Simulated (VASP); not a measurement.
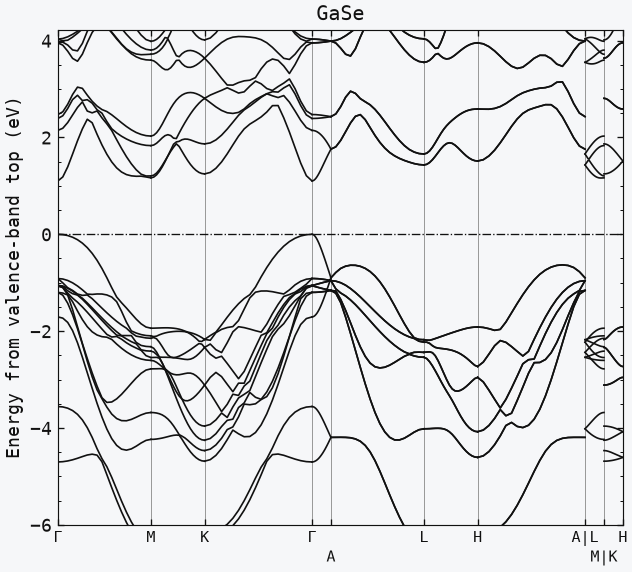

Band structure. Energies are counted from the top of the valence band.

**Which Bravais lattice do the labels of the path belong to?**

A hexagonal (primitive) lattice: the path Γ–M–K–Γ–A–L–H–A|L–M|K–H runs through the special points of its Brillouin zone.

This input was run:

INCAR:
```
ALGO = Fast
EDIFF = 1E-7
ENCUT = 520
GGA = PS
ISIF = 2
ISMEAR = -1
LASPH = T
LCHARG = F
LREAL = F
LWAVE = F
NBANDS = 48
NELM = 60
PREC = Accurate
SIGMA = 0.05
```

KPOINTS:
```
k-points
0
Gamma
  6 6 2
```

POSCAR:
```
GaSe
1.0
    3.7420000000      0.0000000000      0.0000000000
   -1.8710000000      3.2406670610      0.0000000000
    0.0000000000      0.0000000000     15.9190000000
Se Ga
4 4
Direct
    0.6666666667      0.3333333333      0.4000000000
    0.3333333333      0.6666666667      0.9000000000
    0.6666666667      0.3333333333      0.1000000000
    0.3333333333      0.6666666667      0.6000000000
    0.6666666667      0.3333333333      0.8230000000
    0.3333333333      0.6666666667      0.3230000000
    0.6666666667      0.3333333333      0.6770000000
    0.3333333333      0.6666666667      0.1770000000
```

KPOINTS_OPT:
```
path GMKGALHA,LM,KH
20
line-mode
reciprocal
 0.0000000000  0.0000000000  0.0000000000  G
 0.5000000000  0.0000000000  0.0000000000  M

 0.5000000000  0.0000000000  0.0000000000  M
 0.3333333333  0.3333333333  0.0000000000  K

 0.3333333333  0.3333333333  0.0000000000  K
 0.0000000000  0.0000000000  0.0000000000  G

 0.0000000000  0.0000000000  0.0000000000  G
 0.0000000000  0.0000000000  0.5000000000  A

 0.0000000000  0.0000000000  0.5000000000  A
 0.5000000000  0.0000000000  0.5000000000  L

 0.5000000000  0.0000000000  0.5000000000  L
 0.3333333333  0.3333333333  0.5000000000  H

 0.3333333333  0.3333333333  0.5000000000  H
 0.0000000000  0.0000000000  0.5000000000  A

 0.5000000000  0.0000000000  0.5000000000  L
 0.5000000000  0.0000000000  0.0000000000  M

 0.3333333333  0.3333333333  0.0000000000  K
 0.3333333333  0.3333333333  0.5000000000  H
```

System: GaSe, space group P6_3/mmc (No. 194), 8 atoms in the cell.

VASP; PBEsol, VASP PAW PBE potentials, release 64 (Se, Ga_d), no spin polarisation, no spin-orbit coupling, 6×6×2 k mesh, 520 eV cutoff.

**Metal, semiconductor or insulator, and what is the gap?**

A semiconductor. The gap along this path is 1.10 eV and direct: both edges lie at Γ. At M the lowest conduction band lies only 0.06 eV higher.

**What are the direct gaps at H, Γ and A?**

The direct gaps are 3.43 eV at H, 1.10 eV at Γ and 2.66 eV at A.

**How many bands meet at the valence-band top?**

The top valence level at Γ is a single band, not degenerate (spin aside).

**How much do the top valence band and the lowest conduction band disperse along the path?**

The top valence band spans 2.2 eV and the lowest conduction band 1.6 eV.

The PAW data sets were made with another functional. Spin-orbit coupling is left out, which matters for Se. LDA, GGA and most meta-GGA functionals understate gaps.

Run time: the PBEsol band structure behind this (8 atoms in its input) took 12 min on one MPI rank of AMD EPYC 9R45 (Zen 5). Command: `mpirun -np 1 vasp_std > vasp.out`. The host was shared, so the time is rough.
